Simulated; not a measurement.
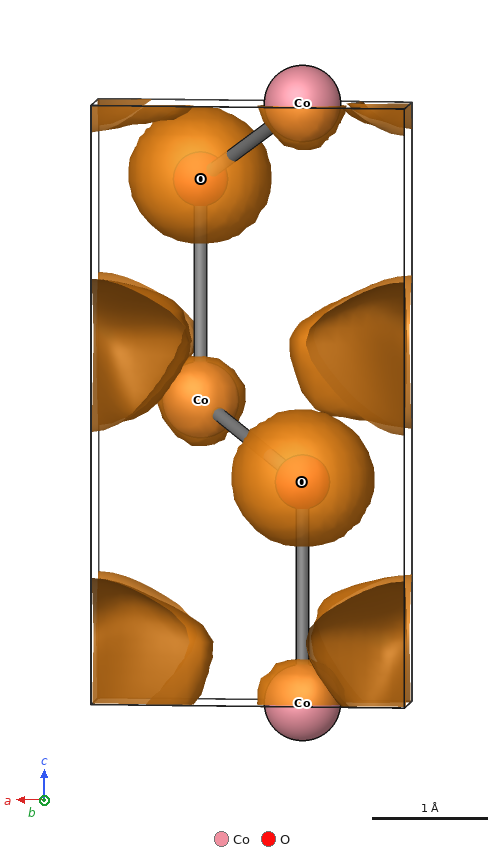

*CoO. Density of the Kohn–Sham states from +1.1 to +1.7 eV about the valence-band maximum (the bottom of the conduction band), scaled to one electron a cell: orange surface at 0.03 1/Å³, in the conventional cell seen at an oblique angle.*

Space group P3m1; the calculation finds a residual pressure of about 10 GPa at this fixed cell; spin-polarised. Net moment 0.0 μB in the 4-atom cell of the calculation; not all magnetic orders were tried. Effective Hubbard U: 3.3 eV on Co d. The cell comes from a database of computed structures, not from a measurement.

Computed with DFT PBE+U, scalar-relativistic, plane waves, PAW.

The plotted fields are those of the smooth pseudo-waves, so they aren't physical inside the PAW spheres.

```xyz
4
Lattice="3.1976 0.0000 0.0000 -1.5988 2.7692 0.0000 0.0000 0.0000 5.2287" Properties=species:S:1:pos:R:3 pbc="T T T"
Co    0.0000    1.8462    0.0181
Co    1.5988    0.9231    2.6319
O     0.0000    1.8462    1.9430
O     1.5988    0.9231    4.5571
```

**What is the character of these states?**

Löwdin projections on the PAW files' atomic orbitals give Co 4s (60 %) and O 2s (30 %). In space (atomic cells sized by Bader volumes) the density divides as O about 55 % and Co about 45 %. The two measures disagree here: the projection uses a minimal set of atomic orbitals, while the spatial cells share out diffuse density by volume. It nearly vanishes midway along the shortest Co–O contact. Up and down spins contribute about equally.

Cost of the run: 2 min on 2 threads of Arm Neoverse N1 (shared host), peak memory 1.6 GiB.
